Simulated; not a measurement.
Single-point calculation, with input and output: MoSe2

The run: single-point calculation of MoSe2 (R3m, 3 atoms in the cell). Method and program: DFT PBE+U, spin-orbit coupling, plane waves, PAW, Ueff = 2 eV on Mo atom 1 d.

The structure derives from an entry of the Crystallography Open Database. The run did not end well. It belongs to a series of runs on one base structure; here: random orbitals: random, more filling.

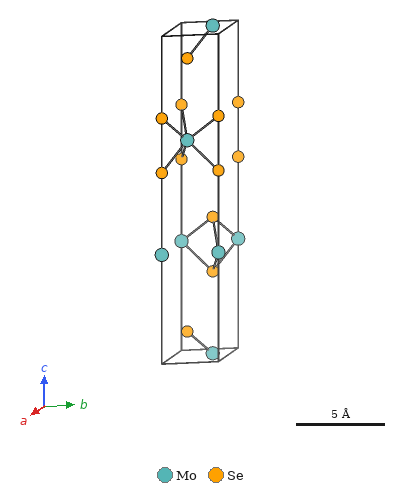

The input geometry (ball-and-stick view of the cell 3 times as large as that of the calculation, set on its symmetry axes, seen slightly off an axis). An atom can appear more than once, as a periodic image.

**Input**
```yaml
crystal:
  lattice:
    - [1.64600053, 0.95031885, 6.46399837]
    - [-1.64600053, 0.95031885, 6.46399837]
    - [0.0, -1.9006377, 6.46399837]
  atoms:
    - { symbol: Mo, position: [0.6667, 0.6667, 0.6667], spin: 3.0, spin_axis: [0.0, 0.0, 1.0] }
    - { symbol: Se, position: [0.2503666667, 0.2503666667, 0.2503666667] }
    - { symbol: Se, position: [0.4167, 0.4167, 0.4167] }
basis:
  ecutwfc: 420
  ecutrho_ratio: 4
kpoints:
  mp_grid: { grid: [7, 7, 7] }
hamiltonian:
  xc: pbe
  hubbard:
    sites:
      - { site: 0, l: d, u_eff: 2.0, starting_ns: [{ occupation_matrix: s0 }] }
    occupation_matrices:
      s0:
        spinor_matrix:
          - [[0.55829, 0.0], [0.17295, 0.28131], [0.22343, 0.13001], [-0.09962, -0.14727], [0.11877, 0.0057], [0.0, 0.0], [0.0, 0.0], [0.0, 0.0], [0.0, 0.0], [0.0, 0.0]]
          - [[0.17295, -0.28131], [0.66468, 0.0], [-0.23641, 0.08055], [0.09943, -0.10183], [-0.02228, -0.06825], [0.0, 0.0], [0.0, 0.0], [0.0, 0.0], [0.0, 0.0], [0.0, 0.0]]
          - [[0.22343, -0.13001], [-0.23641, -0.08055], [0.72878, 0.0], [0.00202, -0.0599], [-0.08803, -0.17445], [0.0, 0.0], [0.0, 0.0], [0.0, 0.0], [0.0, 0.0], [0.0, 0.0]]
          - [[-0.09962, 0.14727], [0.09943, 0.10183], [0.00202, 0.0599], [0.62137, 0.0], [-0.2832, -0.27202], [0.0, 0.0], [0.0, 0.0], [0.0, 0.0], [0.0, 0.0], [0.0, 0.0]]
          - [[0.11877, -0.0057], [-0.02228, 0.06825], [-0.08803, 0.17445], [-0.2832, 0.27202], [0.37687, 0.0], [0.0, 0.0], [0.0, 0.0], [0.0, 0.0], [0.0, 0.0], [0.0, 0.0]]
          - [[0.0, 0.0], [0.0, 0.0], [0.0, 0.0], [0.0, 0.0], [0.0, 0.0], [0.02, 0.0], [0.0, 0.0], [0.0, 0.0], [0.0, 0.0], [0.0, 0.0]]
          - [[0.0, 0.0], [0.0, 0.0], [0.0, 0.0], [0.0, 0.0], [0.0, 0.0], [0.0, 0.0], [0.02, 0.0], [0.0, 0.0], [0.0, 0.0], [0.0, 0.0]]
          - [[0.0, 0.0], [0.0, 0.0], [0.0, 0.0], [0.0, 0.0], [0.0, 0.0], [0.0, 0.0], [0.0, 0.0], [0.02, 0.0], [0.0, 0.0], [0.0, 0.0]]
          - [[0.0, 0.0], [0.0, 0.0], [0.0, 0.0], [0.0, 0.0], [0.0, 0.0], [0.0, 0.0], [0.0, 0.0], [0.0, 0.0], [0.02, 0.0], [0.0, 0.0]]
          - [[0.0, 0.0], [0.0, 0.0], [0.0, 0.0], [0.0, 0.0], [0.0, 0.0], [0.0, 0.0], [0.0, 0.0], [0.0, 0.0], [0.0, 0.0], [0.02, 0.0]]
    ns_hold: until_converged
scf:
  occupations: { method: gaussian, width: 0.05 }
  lower_state_search: "off"
  max_iter: 150
output:
  forces: true
  stress: true
  eigenvalues: true
  populations: true
  hubbard: { sites: [{ site: 0, l: d }] }
magnetization:
  noncollinear: true
  spin_orbit: true
```

Run on 4 threads of Arm Neoverse V1, 24 GiB of memory available, shared host.

Launched with:
```bash
dft run input.yaml --threads 4 --pin off --max-ram 6144MiB --backend cpu --events-out ev --progress --plain --runs-dir out
```

**Output**
```
Warning: crystal.symmetry: narrowed to the stabiliser of the occupation matrices — unitary ops 3 → 1, anti-unitary 3 → 0; lowered by the specified shell (site 0, l: d); largest admitted image defect 2.2e-16, smallest excluded 5.2e-1 — at a splitting's scale: the group the occupation matrices' own texture admits
Warning: output.stress: scf.convergence.dr2_threshold = 1e-7 eV (the SCF's general default) is looser than the 3e-10 eV advised for a printed stress (1e-10 eV for each atom of the cell: 3). What an SCF threshold leaves in a stress goes as its square root, and in the free energy as the threshold itself, and one threshold admits the most on a small cell: of the crystals measured, under no hybrid functional and no lock of the moments, on runs that ended without the residual-converged pass, on stresses that held no estimate of that error, the worst erred by over 100 MPa in a component at 1e-7 eV an atom and by under 5 at 1e-10. Set scf.convergence.dr2_threshold to 3e-10 eV or tighter. The threshold is an SCF's pass mark: one that does not reach it within its budget of iterations ends unconverged, or closes short of it on a stop that the run arms, and scf.convergence.dr2_threshold's page says what that costs each kind of run
basis.fft_grid_basis auto: the FFT boxes are laid along the combinations [[1, 0, -1], [0, 1, -1], [0, 0, 1]] of the cell's own vectors, 3.292, 3.292 and 6.738 Å long. The dense box has 24×24×48 points. Along the cell's own vectors, as sized, it would have 48×48×48, 4.00 times as many. Of the 3 symmetry operations that the crystal satisfies within crystal.symmetry.tolerance (time reversal apart; of a slab, those that keep its plane) the dense box along the cell's own vectors carries 3, and the one as laid loses 2 of those. basis.fft_grid_basis: typed keeps the cell's own vectors: state it where this run's energies or levels are differenced outside the engine with another run's, or held beside a run that keeps those vectors.
Mo: projections on atomic orbitals take those of the free atom [Ar 3d10] 4s2 4p6 4d5 5s1, of charge +0.00 (hamiltonian.pseudopotentials.projection_atoms); the dataset's partial waves leave at most 3.4e-8 of an orbital's norm unspanned inside its sphere
Se: projections on atomic orbitals take those of the free atom [Ar] 3d10 4s2 4p4, of charge +0.00 (hamiltonian.pseudopotentials.projection_atoms); the dataset's partial waves leave at most 1.8e-9 of an orbital's norm unspanned inside its sphere
Engine: dft, aarch64-unknown-linux-gnu
Pseudopotentials: kind: paw_fr
Pseudopotential: Mo, paw_fr, valence charge 14, recommended cutoff 420 eV (normal), Mo.paw#standard-fr
Pseudopotential: Se, paw_fr, valence charge 16, recommended cutoff 420 eV (normal), Se.paw#standard-fr
Functional definition: PBE
  parameter kappa = 0.804
  parameter beta = 0.06672455060314922
  exchange = pbe_x(kappa = kappa, mu = beta*pi^2/3)
  correlation = pbe_c(beta = beta)
Crystal: 3 atoms, lattice volume = 60.667 Å³
Basis set: ecut = 420 eV, 1209 PW (Γ), FFT grids on a1−a3, a2−a3, a3, exchange–correlation on 48×48×96 points (8 copies of the dense FFT grid, shifted against one another)
Bands: 56, of which v1, the nominal top of the filled ones, is band 46 counted from 1 (45 counted from 0)
Symmetry: 1 space group operations
k-points: 343
Projection manifold: j_resolved (fully-relativistic pseudo-atomic orbitals)
Non-local potential: Mo, projectors of the file, l = 0: 3, l = 1: 4, l = 2: 4, l = 3: 2
Non-local potential: Se, projectors of the file, l = 0: 2, l = 1: 4, l = 2: 6, l = 3: 2
PAW form: soft (Blöchl's): semilocal exchange-correlation on the pseudo side does not see the compensation charge
PAW one-centre angular grid: Mo, 590 points (default); XC on 64 Gauss nodes
PAW one-centre angular grid: Se, 590 points (default); XC on 96 Gauss nodes
Initial density: superposition of atomic densities (chi_scale 0.1, normalization cell)
Starting moments: Σ|m| = 3 μB on 1 of 3 sites
Initial wavefunctions: pseudopotential atomic-orbital guess
Functional: x = pbe(κ = 0.804, μ = 0.2195149727645171), c = pbe(β = 0.06672455060314922)
SCF iter   1: F=—  HF=-15893.239575 eV  |F-HF|=—  |Δ(HF+E_count)|=         —  Δρ=1.31e-1  dr2=4.75e0  dr2_m=2.39e0  ethr=3.10e-3  |M|=4.67e-1 ∫|m|=1.41e0 μB  |m|>n=0.0e0 m-floor=0.0e0 τ_xc=0.0e0 mc-row=0.0e0  β_m=0.30  ⟨swp⟩=7.6  Hψ=86997  notcnv=0  defer=175
preconditioner: auto → Kerker (q_TF=auto, 2.605 Å⁻¹)  [metal: Δε(μ)=0.002 eV  Ē_g=9.489 eV  σ=0.050 eV  W_gap=0.03  n_scr=22 (ndim 8)  ℏωp=20.2 eV  f_vac=0.029  D(μ)=1.27/eV (n_scr^D=4)]
spin=Noncollinear: Kerker preconditioning applied to the charge; magnetization (m_x, m_y, m_z) channels mix plain (no charge-response kernel on spin).
SCF iter   2: F=—  HF=-15892.886170 eV  |F-HF|=—  |Δ(HF+E_count)|=   3.53e-1  Δρ=9.30e-2  dr2=1.31e0  dr2_m=1.20e0  ethr=3.10e-3  |M|=3.93e-1 ∫|m|=1.40e0 μB  |m|>n=0.0e0 m-floor=0.0e0 τ_xc=6.5e-4 mc-row=0.0e0  β_m=0.30  ⟨swp⟩=2.3  Hψ=26921  notcnv=0  defer=823
SCF iter   3: F=—  HF=-15892.827015 eV  |F-HF|=—  |Δ(HF+E_count)|=   5.92e-2  Δρ=6.64e-2  dr2=3.47e-1  dr2_m=6.14e-1  ethr=2.85e-3  |M|=3.05e-1 ∫|m|=1.39e0 μB  |m|>n=0.0e0 m-floor=0.0e0 τ_xc=8.7e-4 mc-row=0.0e0  β_m=0.30  ⟨swp⟩=2.1  Hψ=25833  notcnv=0  defer=823
SCF iter   4: F=—  HF=-15892.923860 eV  |F-HF|=—  |Δ(HF+E_count)|=   9.68e-2  Δρ=5.32e-2  dr2=1.50e-1  dr2_m=3.93e-1  ethr=7.54e-4  |M|=1.79e-1 ∫|m|=1.24e0 μB  |m|>n=0.0e0 m-floor=0.0e0 τ_xc=9.3e-4 mc-row=0.0e0  β_m=0.30  ⟨swp⟩=3.2  Hψ=39903  notcnv=0  defer=753
SCF iter   5: F=—  HF=-15892.958267 eV  |F-HF|=—  |Δ(HF+E_count)|=   3.44e-2  Δρ=3.97e-2  dr2=3.46e-2  dr2_m=2.20e-1  ethr=3.27e-4  |M|=1.11e-1 ∫|m|=1.19e0 μB  |m|>n=0.0e0 m-floor=0.0e0 τ_xc=9.4e-4 mc-row=0.0e0  β_m=0.30  ⟨swp⟩=2.4  Hψ=28471  notcnv=0  defer=753
SCF iter   6: F=—  HF=-15893.005142 eV  |F-HF|=—  |Δ(HF+E_count)|=   4.69e-2  Δρ=3.15e-2  dr2=1.45e-2  dr2_m=1.38e-1  ethr=7.52e-5  |M|=4.87e-2 ∫|m|=1.10e0 μB  |m|>n=0.0e0 m-floor=0.0e0 τ_xc=9.3e-4 mc-row=0.0e0  β_m=0.30  ⟨swp⟩=2.2  Hψ=39817  notcnv=0  defer=714
SCF iter   7: F=—  HF=-15893.028012 eV  |F-HF|=—  |Δ(HF+E_count)|=   2.29e-2  Δρ=2.35e-2  dr2=1.06e-3  dr2_m=7.70e-2  ethr=3.15e-5  |M|=2.88e-2 ∫|m|=1.06e0 μB  |m|>n=0.0e0 m-floor=0.0e0 τ_xc=9.1e-4 mc-row=0.0e0  β_m=0.30  ⟨swp⟩=2.0  Hψ=28175  notcnv=0  defer=710
SCF iter   8: F=—  HF=-15893.042751 eV  |F-HF|=—  |Δ(HF+E_count)|=   1.47e-2  Δρ=1.75e-2  dr2=3.47e-4  dr2_m=4.24e-2  ethr=2.31e-6  |M|=2.67e-2 ∫|m|=1.03e0 μB  |m|>n=0.0e0 m-floor=0.0e0 τ_xc=8.8e-4 mc-row=0.0e0  β_m=0.30  ⟨swp⟩=2.0  Hψ=34515  notcnv=0  defer=710
Mixer restart at iter 8: flushing history
spin-set hold released at iteration 8 (site moments contracting): the magnetisation degrees of freedom join the quasi-Newton model from the next iteration; the mixer history was flushed
SCF iter   9: F=—  HF=-15893.051460 eV  |F-HF|=—  |Δ(HF+E_count)|=   8.71e-3  Δρ=1.30e-2  dr2=2.27e-4  dr2_m=2.33e-2  ethr=7.55e-7  |M|=2.65e-2 ∫|m|=1.00e0 μB  |m|>n=0.0e0 m-floor=0.0e0 τ_xc=8.6e-4 mc-row=0.0e0  β_m=0.65  ⟨swp⟩=2.6  Hψ=37620  notcnv=0  defer=710
SCF iter  10: F=—  HF=-15893.063166 eV  |F-HF|=—  |Δ(HF+E_count)|=   1.17e-2  Δρ=1.09e-3  dr2=7.59e-5  dr2_m=1.65e-4  ethr=4.93e-7  |M|=1.93e-2 ∫|m|=9.09e-1 μB  |m|>n=0.0e0 m-floor=0.0e0 τ_xc=7.7e-4 mc-row=0.0e0  β_m=0.75  ⟨swp⟩=3.0  Hψ=41610  notcnv=0  defer=710
SCF iter  11: F=—  HF=-15893.063394 eV  |F-HF|=—  |Δ(HF+E_count)|=   2.28e-4  Δρ=3.82e-4  dr2=5.31e-5  dr2_m=2.03e-5  ethr=1.65e-7  |M|=1.85e-2 ∫|m|=8.97e-1 μB  |m|>n=0.0e0 m-floor=0.0e0 τ_xc=7.2e-4 mc-row=0.0e0  β_m=0.81  ⟨swp⟩=2.1  Hψ=37967  notcnv=0  defer=687
SCF iter  12: F=—  HF=-15893.063431 eV  |F-HF|=—  |Δ(HF+E_count)|=   3.70e-5  Δρ=9.61e-5  dr2=1.03e-5  dr2_m=1.28e-6  ethr=1.16e-7  |M|=1.82e-2 ∫|m|=8.90e-1 μB  |m|>n=0.0e0 m-floor=0.0e0 τ_xc=7.0e-4 mc-row=0.0e0  β_m=0.90  ⟨swp⟩=2.0  Hψ=33663  notcnv=0  defer=687
SCF iter  13: F=—  HF=-15893.063436 eV  |F-HF|=—  |Δ(HF+E_count)|=   5.37e-6  Δρ=4.15e-5  dr2=5.09e-6  dr2_m=3.94e-8  ethr=2.25e-8  |M|=1.81e-2 ∫|m|=8.88e-1 μB  |m|>n=0.0e0 m-floor=0.0e0 τ_xc=6.9e-4 mc-row=0.0e0  β_m=0.95  ⟨swp⟩=2.0  Hψ=26071  notcnv=0  defer=687
SCF iter  14: F=—  HF=-15893.063437 eV  |F-HF|=—  |Δ(HF+E_count)|=   8.68e-7  Δρ=2.06e-5  dr2=1.38e-6  dr2_m=1.64e-8  ethr=1.11e-8  |M|=1.81e-2 ∫|m|=8.88e-1 μB  |m|>n=0.0e0 m-floor=0.0e0 τ_xc=6.9e-4 mc-row=0.0e0  β_m=0.90  ⟨swp⟩=2.2  Hψ=25362  notcnv=0  defer=687
SCF iter  15: F=—  HF=-15893.063437 eV  |F-HF|=—  |Δ(HF+E_count)|=   1.17e-7  Δρ=6.26e-6  dr2=9.00e-8  dr2_m=5.46e-9  ethr=3.01e-9  |M|=1.81e-2 ∫|m|=8.88e-1 μB  |m|>n=0.0e0 m-floor=0.0e0 τ_xc=6.9e-4 mc-row=0.0e0  β_m=0.90  ⟨swp⟩=2.0  Hψ=33616  notcnv=0  defer=687
Mixer restart at iter 15: flushing history
SCF iter  16: F=—  HF=-15893.064859 eV  |F-HF|=—  |Δ(HF+E_count)|=         —  Δρ=2.36e-5  dr2=1.90e-6  dr2_m=4.80e-9  ethr=1.96e-10  |M|=1.80e-2 ∫|m|=8.88e-1 μB  |m|>n=0.0e0 m-floor=0.0e0 τ_xc=6.9e-4 mc-row=0.0e0  β_m=0.90  ⟨swp⟩=3.9  Hψ=40073  notcnv=0  defer=687
SCF iter  17: F=—  HF=-15895.010197 eV  |F-HF|=—  |Δ(HF+E_count)|=    1.95e0  Δρ=1.31e-2  dr2=1.95e-1  dr2_m=2.40e-2  ethr=1.96e-10  |M|=1.10e-3 ∫|m|=4.78e-1 μB  |m|>n=0.0e0 m-floor=0.0e0 τ_xc=6.9e-4 mc-row=0.0e0  β_m=0.04  ⟨swp⟩=6.6  Hψ=72226  notcnv=0  defer=687
Error: SIGTERM received: cancelled by the caller after 17 completed SCF iterations
```

**Outcome**

| quantity | value |
| --- | --- |
| outcome | stopped at the time limit |
| space group (tolerance 0.01 Å) | R3m (160) |
| wall time | 2.9 min (CPU time 11 min) |
| peak memory | 2.7 GiB |

**Diagnosis**

The run was cut off by its time limit, so the output is incomplete. Warnings of the run: the SCF threshold is looser than advised for the printed stress; the occupation matrices lower the symmetry.
